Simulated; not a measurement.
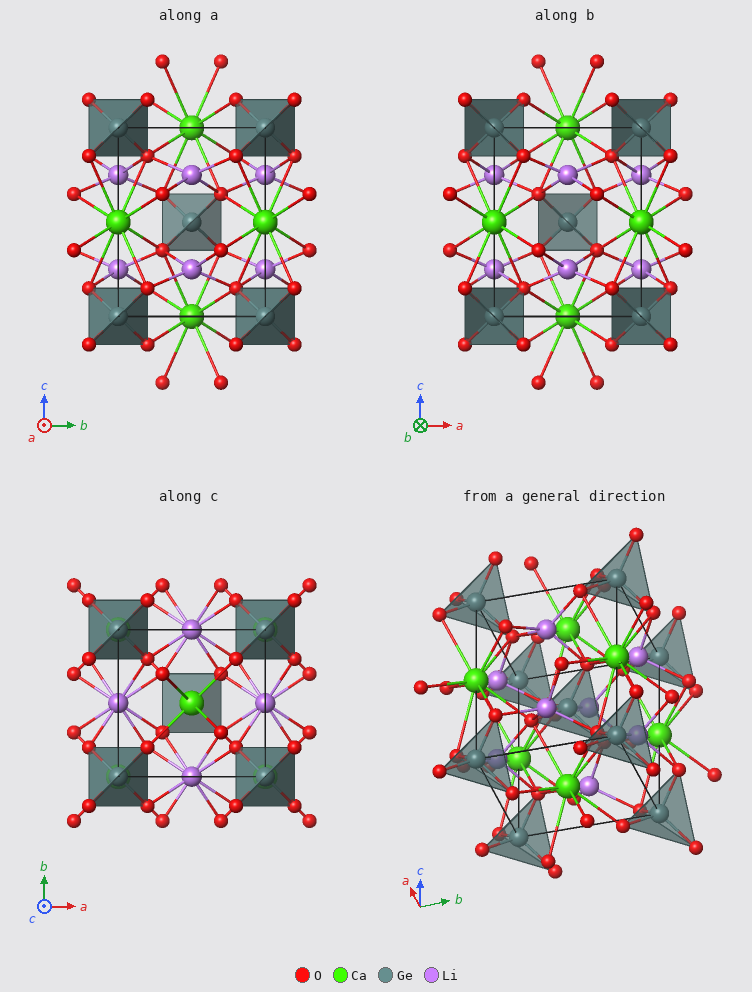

Drawn in the polyhedral manner and seen along the a axis, along the b axis, along the c axis and from a general direction. The wireframe shows the conventional unit cell. Some neighbours outside the box are added.

Treated as bonds: Ca–O up to 3.05 Å, Ge–O up to 2.22 Å, Li–O up to 2.51 Å (cut-off distances).

The composition is Li2CaGeO4.

**What are the neighbours of Li?**

Four O.

**What are the neighbours of Ca?**

Eight O.

**Is the bonded network molecular, chain-like, layered or three-dimensional?**

With all bonds counted the structure is a three-dimensional framework. Leaving out the bonds to Ca and Li, what remains is separate GeO4 groups.

**Name the polyhedra and say how they connect.**

The polyhedra are GeO4 tetrahedra; they share no atoms with one another.

The structure is a structure as deposited in the Crystallography Open Database, scaled to 102.8 % of the listed volume; no relaxation was done. A calculation with the program used it as input.

Time and hardware: the run behind this (8 atoms in its input) needed 57 s of wall time on one thread (processor not recorded). The program was a development build.
